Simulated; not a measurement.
**Single-point calculation, with input and output: KCrO2**

- system: KCrO2 (4 atoms in the cell)
- method: DFT PBE, scalar-relativistic, plane waves, PAW, spin-polarised

The structure derives from an entry of the Crystallography Open Database.

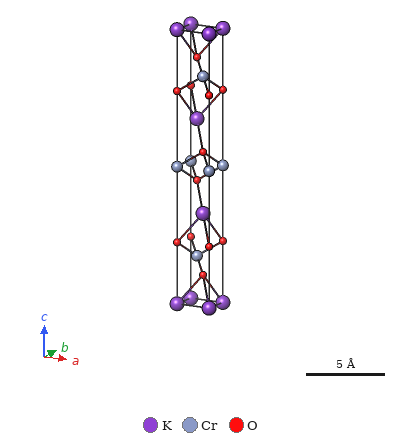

**Figure 1.** The input geometry (ball-and-stick view of the cell 3 times as large as that of the calculation, set on its symmetry axes, seen slightly off an axis). An atom can appear more than once, as a periodic image.

Input file:
```yaml
crystal:
  lattice:
    - [1.5221224639, 0.8787978143, 5.9640704712]
    - [-1.5221224639, 0.8787978143, 5.9640704712]
    - [0.0, -1.7575956286, 5.9640704712]
  atoms:
    - { symbol: K, position: [0.0, 0.0, 0.0] }
    - { symbol: Cr, position: [0.5, 0.5, 0.5], spin: 3.0 }
    - { symbol: O, position: [0.2241, 0.2241, 0.2241] }
    - { symbol: O, position: [0.7759, 0.7759, 0.7759] }
basis:
  ecutwfc: 420
  ecutrho_ratio: 4
kpoints:
  mp_grid: { grid: [14, 14, 14] }
hamiltonian:
  xc: pbe
scf:
  occupations: { method: gaussian, width: 0.05 }
output:
  forces: true
  stress: true
  eigenvalues: true
  populations: true
magnetization:
  spin_polarized: true
```

Launch command:
```bash
dft run input.yaml --threads 4 --pin off --max-ram 9216MiB --backend cpu --events-out ev --progress --plain --runs-dir out
```

What the program printed:
```
basis.fft_grid_basis auto: the FFT boxes are laid along the combinations [[1, 0, -1], [0, 1, -1], [0, 0, 1]] of the cell's own vectors, 3.044, 3.044 and 6.218 Å long. The dense box has 24×24×45 points. Along the cell's own vectors, as sized, it would have 45×45×45, 3.52 times as many. Of the 12 symmetry operations that the crystal satisfies within crystal.symmetry.tolerance (time reversal apart; of a slab, those that keep its plane) the dense box along the cell's own vectors carries 12, and the one as laid loses 8 of those. basis.fft_grid_basis: typed keeps the cell's own vectors: state it where this run's energies or levels are differenced outside the engine with another run's, or held beside a run that keeps those vectors.
Engine: dft, aarch64-unknown-linux-gnu
Pseudopotentials: kind: paw
Pseudopotential: K, paw, valence charge 9, recommended cutoff 420 eV (normal), K.paw
Pseudopotential: Cr, paw, valence charge 14, recommended cutoff 420 eV (normal), Cr.paw
Pseudopotential: O, paw, valence charge 6, recommended cutoff 420 eV (normal), O.paw
Functional definition: PBE
  parameter kappa = 0.804
  parameter beta = 0.06672455060314922
  exchange = pbe_x(kappa = kappa, mu = beta*pi^2/3)
  correlation = pbe_c(beta = beta)
Crystal: 4 atoms, lattice volume = 47.867 Å³
Basis set: ecut = 420 eV, 949 PW (Γ), FFT grids on a1−a3, a2−a3, a3, exchange–correlation on 48×48×90 points (8 copies of the dense FFT grid, shifted against one another)
Bands: 23, of which v1, the nominal top of the filled ones, is band 18 counted from 1 (17 counted from 0)
Symmetry: 12 space group operations
Space group: R-3m (ITA 166), of the structure as read, at distance tolerance 3.6e-5 Å
Magnetic group: BNS 166.97 (UNI 1327), of the structure as read, at distance tolerance 3.6e-5 Å
k-points: 288 of 2744
Non-local potential: K, projectors of the file, l = 0: 3, l = 1: 2, l = 2: 2
Non-local potential: Cr, projectors of the file, l = 0: 3, l = 1: 2, l = 2: 3, l = 3: 1
Non-local potential: O, projectors of the file, l = 0: 2, l = 1: 2, l = 2: 1
PAW form: soft (Blöchl's): semilocal exchange-correlation on the pseudo side does not see the compensation charge
PAW one-centre angular grid: K, 110 points (default); XC on 64 Gauss nodes
PAW one-centre angular grid: Cr, 590 points (default); XC on 64 Gauss nodes
PAW one-centre angular grid: O, 110 points (default); XC on 64 Gauss nodes
Initial density: superposition of atomic densities (chi_scale 0.1, normalization cell, long waves kept (reshape's long-wave potential 0.20 eV rms))
Starting moments: Σ|m| = 3 μB on 1 of 4 sites
Initial wavefunctions: pseudopotential atomic-orbital guess
Functional: x = pbe(κ = 0.804, μ = 0.2195149727645171), c = pbe(β = 0.06672455060314922)
SCF iter   1: F=—  HF=-6053.608455 eV  |F-HF|=—  |Δ(HF+E_count)|=         —  Δρ=5.24e-2 (↑5.24e-2 ↓4.45e-2)  dr2=8.98e0  dr2_m=1.60e-1  M=2.625 μB ∫|m|=2.801 μB  β_m=0.30  ethr=3.10e-3  ⟨swp⟩=7.0  Hψ=64589  notcnv=0
Mixer restart at iter 1: flushing history
preconditioner: auto → Kerker (q_TF=auto, 2.590 Å⁻¹)  [metal: Δε(μ)=0.000 eV  Ē_g=12.064 eV  σ=0.050 eV  W_gap=0.01  n_scr=16 (ndim 8)  ℏωp=26.8 eV  f_vac=0.000  D(μ)=6.49/eV (n_scr^D=98)]
spin=Collinear: Kerker preconditioning applied to the charge; magnetization (m = ρ↑ − ρ↓) channel mixes plain (no charge-response kernel on spin).
SCF iter   2: F=—  HF=-6053.272926 eV  |F-HF|=—  |Δ(HF+E_count)|=   3.36e-1  Δρ=3.49e-2 (↑3.49e-2 ↓3.24e-2)  dr2=3.66e0  dr2_m=1.96e-1  M=2.934 μB ∫|m|=3.013 μB  β_m=0.52  ethr=3.10e-3  ⟨swp⟩=2.0  Hψ=21167  notcnv=0  defer=634
SCF iter   3: F=—  HF=-6052.773023 eV  |F-HF|=—  |Δ(HF+E_count)|=   5.00e-1  Δρ=1.21e-2 (↑1.19e-2 ↓1.21e-2)  dr2=1.12e0  dr2_m=9.31e-3  M=3.000 μB ∫|m|=3.060 μB  β_m=0.56  ethr=3.10e-3  ⟨swp⟩=2.9  Hψ=22730  notcnv=0  defer=657
SCF iter   4: F=—  HF=-6052.524495 eV  |F-HF|=—  |Δ(HF+E_count)|=   2.49e-1  Δρ=7.41e-3 (↑7.41e-3 ↓7.26e-3)  dr2=2.85e-1  dr2_m=8.57e-3  M=3.000 μB ∫|m|=3.055 μB  β_m=0.74  ethr=3.10e-3  ⟨swp⟩=2.6  Hψ=21274  notcnv=0  defer=464
SCF iter   5: F=—  HF=-6052.495730 eV  |F-HF|=—  |Δ(HF+E_count)|=   2.88e-2  Δρ=5.37e-3 (↑5.37e-3 ↓3.86e-3)  dr2=1.04e-1  dr2_m=3.50e-3  M=3.000 μB ∫|m|=3.053 μB  β_m=0.81  ethr=8.13e-4  ⟨swp⟩=2.5  Hψ=19522  notcnv=0  defer=316
SCF iter   6: F=—  HF=-6052.462683 eV  |F-HF|=—  |Δ(HF+E_count)|=   3.30e-2  Δρ=1.61e-3 (↑1.61e-3 ↓1.37e-3)  dr2=9.41e-3  dr2_m=1.22e-4  M=3.000 μB ∫|m|=3.056 μB  β_m=0.90  ethr=2.97e-4  ⟨swp⟩=2.6  Hψ=20768  notcnv=0  defer=313
SCF iter   7: F=—  HF=-6052.462673 eV  |F-HF|=—  |Δ(HF+E_count)|=   9.97e-6  Δρ=1.27e-3 (↑1.27e-3 ↓5.77e-4)  dr2=2.50e-3  dr2_m=8.63e-5  M=3.000 μB ∫|m|=3.058 μB  β_m=0.95  ethr=2.69e-5  ⟨swp⟩=2.5  Hψ=23646  notcnv=0  defer=313
SCF iter   8: F=—  HF=-6052.462677 eV  |F-HF|=—  |Δ(HF+E_count)|=   3.80e-6  Δρ=3.52e-4 (↑3.52e-4 ↓2.55e-4)  dr2=2.39e-4  dr2_m=1.82e-5  M=3.000 μB ∫|m|=3.060 μB  β_m=0.98  ethr=7.14e-6  ⟨swp⟩=2.3  Hψ=21610  notcnv=0  defer=313
SCF iter   9: F=—  HF=-6052.462693 eV  |F-HF|=—  |Δ(HF+E_count)|=   1.56e-5  Δρ=7.43e-5 (↑7.43e-5 ↓6.64e-5)  dr2=1.11e-5  dr2_m=1.04e-7  M=3.000 μB ∫|m|=3.060 μB  β_m=0.99  ethr=6.83e-7  ⟨swp⟩=2.1  Hψ=19625  notcnv=0  defer=314
SCF iter  10: F=—  HF=-6052.462738 eV  |F-HF|=—  |Δ(HF+E_count)|=   4.56e-5  Δρ=1.72e-5 (↑1.59e-5 ↓1.72e-5)  dr2=5.76e-7  dr2_m=3.07e-8  M=3.000 μB ∫|m|=3.060 μB  β_m=0.99  ethr=3.18e-8  ⟨swp⟩=2.0  Hψ=18998  notcnv=0  defer=313
SCF iter  11: F=—  HF=-6052.462739 eV  |F-HF|=—  |Δ(HF+E_count)|=   3.73e-7  Δρ=9.54e-6 (↑9.54e-6 ↓4.52e-6)  dr2=7.73e-8  dr2_m=6.59e-9  M=3.000 μB ∫|m|=3.060 μB  β_m=1.00  ethr=1.65e-9  ⟨swp⟩=2.0  Hψ=19480  notcnv=0  defer=313
SCF iter  12: F=-6052.462739 eV  HF=-6052.462739 eV  |F-HF|=3.87e-10  |Δ(HF+E_count)|=   1.69e-8  Δρ=1.37e-6 (↑1.37e-6 ↓1.21e-6)  dr2=2.27e-9  dr2_m=3.28e-11  M=3.000 μB ∫|m|=3.060 μB  ethr=2.21e-10  ⟨swp⟩=5.0  Hψ=52830  notcnv=0
SCF 1 converged in 12 iterations: F = -6052.462739 eV  dr2 = 2.27e-9
  greatest PAW one-centre occupation: 1.000 electrons in one spin orbital (limit 2), on the Cr atom at site 1 (counted from 0), in its partial waves of l = 0
```

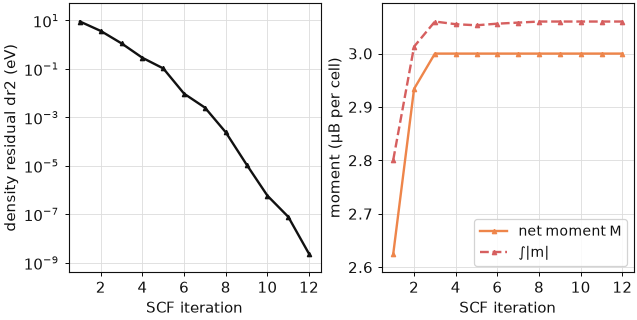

**Figure 2.** Convergence of the self-consistent field: density residual dr2 and magnetic moment against the SCF iteration. The residual falls at every step. The net moment goes from 2.6 to 3.0 μB per cell.

```
SCF converged after 12 iterations
Magnetization: 3.0000 μB (19.0000 up, 16.0000 down)
Absolute magnetization: 3.0616 μB (∫|ρ↑−ρ↓|, with the PAW one-centre terms)
Spin contamination: 0.0203 ħ² per cell (⟨S²⟩ above its minimum at these occupations)
Per-site moments (μB) at R_I (Å): [(0.0029081741308722006, 1.0842492441797251), (2.444449861749754, 0.8398325104791715), (0.015599662900817168, 0.8398325104791715), (0.015599662900816881, 0.8398325104791717)]
Free energy (F): -6052.462739 eV
Harris-Foulkes:  -6052.462739 eV  (|F-HF|=3.87e-10)
Internal energy: -6052.462739 eV  (E = F + TS)
E sigma→0 (E₀):  -6052.462739 eV
Fermi energy:    11.860339 eV
--- Per-component energies (eV) ---
  E_band       = -278.919864
  E_kinetic    = 947.924391
  E_local      = -3027.883186  (includes V_loc(G=0)·N_el)
  E_nonlocal   = 189.736481
  E_hartree    = 1241.709158
  E_xc         = -423.259291
  E_vxc        = -532.507387  (∫ρ·V_xc dr)
  E_paw        = -2293.863877  (= ΣΔE_a)
  E_vpaw       = -339.613287  (= ΣTr[D̂ρ^β])
  E_aug_tail   = 0.005032  (compensation charges beyond the density's cutoff)
  E_ewald      = -2686.831446
  E_smearing   = -0.000000  (= −TS)
  E_closure    = 0.000000  (closes the sum)
  Σ components = -6052.462739   (vs F -6052.462739, Δ=0.00e0)
--- Forces (eV/Å), atoms counted from 1 ---
  atom   1  K      0.00000000    -0.00000000    -0.00000000
  atom   2  Cr    -0.00000000     0.00000000     0.00000000
  atom   3  O      0.00000000     0.00000000    -0.14799236
  atom   4  O      0.00000000    -0.00000000     0.14799236
  max |Σ_I F_I| component: 2.78e-17 eV/Å
--- Stress (GPa, compression-positive) ---
        5.024356       0.000000       0.000000
        0.000000       5.024356       0.000000
        0.000000       0.000000       1.066600
  P = ⅓ Tr σ = 3.7051 GPa (37.051 kbar)
--- Band table (eV; the first three rows and the last of 576) ---
  k-point 0 ↑: bands = ["-61.5950", "-32.9500", "-32.8745", "-32.8745", "-19.8898", "-7.9737", "-7.0445", "-2.7088", "-2.3496", "-2.3496", "5.1388", "6.1843", "6.1843", "8.8028", "8.9605", "8.9605", "10.1261", "10.1261", "11.0977", "13.8795", "13.8795", "14.0320", "16.3939"]
  k-point 1 ↑: bands = ["-61.5943", "-32.9488", "-32.8814", "-32.8760", "-19.8695", "-7.9333", "-7.0319", "-2.7182", "-2.4594", "-2.3729", "5.2236", "6.1456", "6.2213", "8.6038", "8.7996", "8.8092", "10.2276", "10.2661", "11.1313", "13.7677", "13.8649", "14.2637", "16.5741"]
  k-point 2 ↑: bands = ["-61.5923", "-32.9453", "-32.9008", "-32.8804", "-19.8121", "-7.8174", "-7.0002", "-2.7738", "-2.7203", "-2.4373", "5.4441", "6.0459", "6.3238", "7.8653", "8.4746", "8.8146", "10.3399", "10.5230", "11.1953", "13.4905", "13.8328", "14.8547", "16.9801"]
  k-point 287 ↓: bands = ["-58.6141", "-29.9831", "-29.9831", "-29.9585", "-19.8854", "-8.1184", "-6.6344", "-2.9025", "-2.3459", "-2.3459", "6.2106", "6.7358", "6.7358", "8.0748", "8.8994", "8.8994", "13.2636", "13.2636", "13.9628", "14.5473", "15.3105", "15.3105", "17.6021"]
--- Löwdin populations: 4 sites ---
  site symbol       q [e]    m [muB]
     0      K      8.1563     0.0095
     1     Cr     12.8320     2.8877
     2      O      6.8943     0.0296
     3      O      6.8943     0.0296
  spilling = 0.006371 (of n_electrons = 35.000000)
```

File populations.tsv:
```
# site	symbol	l	j	q_up	q_dn
# orbitals = lowdin
# n_electrons = 35.000000
# spilling = 0.006371
0	K	0_3S	-	0.976407	0.976027
0	K	0_4S	-	0.124135	0.114784
0	K	1_3P	-	2.982383	2.982589
1	Cr	0_3S	-	0.994803	0.994827
1	Cr	0_4S	-	0.225167	0.182701
1	Cr	1_3P	-	2.995951	2.996150
1	Cr	2_3D	-	3.643937	0.798496
2	O	0_2S	-	0.894648	0.893010
2	O	1_2P	-	2.567310	2.539365
3	O	0_2S	-	0.894648	0.893010
3	O	1_2P	-	2.567310	2.539365
```

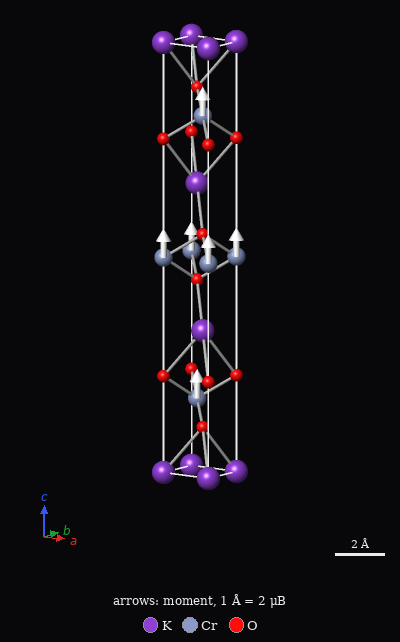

**Figure 3.** Magnetic moments of the sites as white arrows (ball-and-stick view of the cell 3 times as large as that of the calculation, set on its symmetry axes, seen slightly off an axis); small moments hardly show. The run is collinear, so the axis drawn is arbitrary. Site moments: Cr2 (2.44 μB). They are counted near the atoms and needn't add up to the moment of the cell. Atoms are counted from 1 in the order of the input.

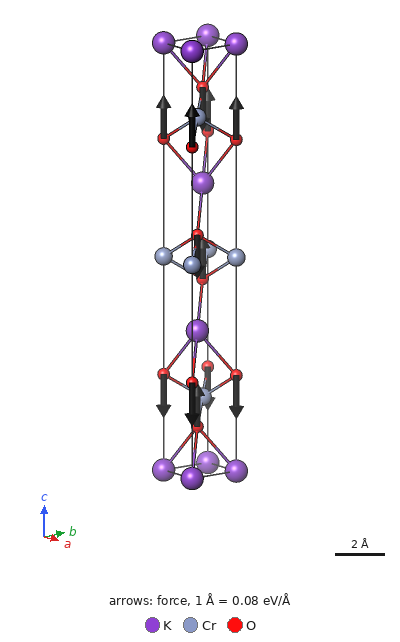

**Figure 4.** Forces on the atoms as black arrows (ball-and-stick view of the cell 3 times as large as that of the calculation, set on its symmetry axes, seen slightly off an axis). The largest act on O3, O4 (0.15 eV/Å). Atoms are counted from 1 in the order of the input and aren't labelled in the picture. The geometry is not a stationary point of this energy.

Summary:

| quantity | value |
| --- | --- |
| outcome | converged |
| space group (tolerance 0.01 Å) | R-3m (166) |
| electrons treated | 35 |
| free energy | −6052.4627 eV |
| Fermi energy | 11.860 eV |
| gap on the k-point mesh | 1.21 eV |
| net moment of the cell | 3.00 μB |
| integrated absolute moment | 3.06 μB |
| pressure | 3.71 GPa |
| largest force (length of the vector) | 0.148 eV/Å |
| hardware | 4 threads of Arm Neoverse V1, 24 GiB of memory available, shared host |
| wall time | 14 s (CPU time 52 s) |
| peak memory | 0.73 GiB |

Semilocal DFT without U tends to delocalise the d electrons of such compounds and to underestimate the gap.
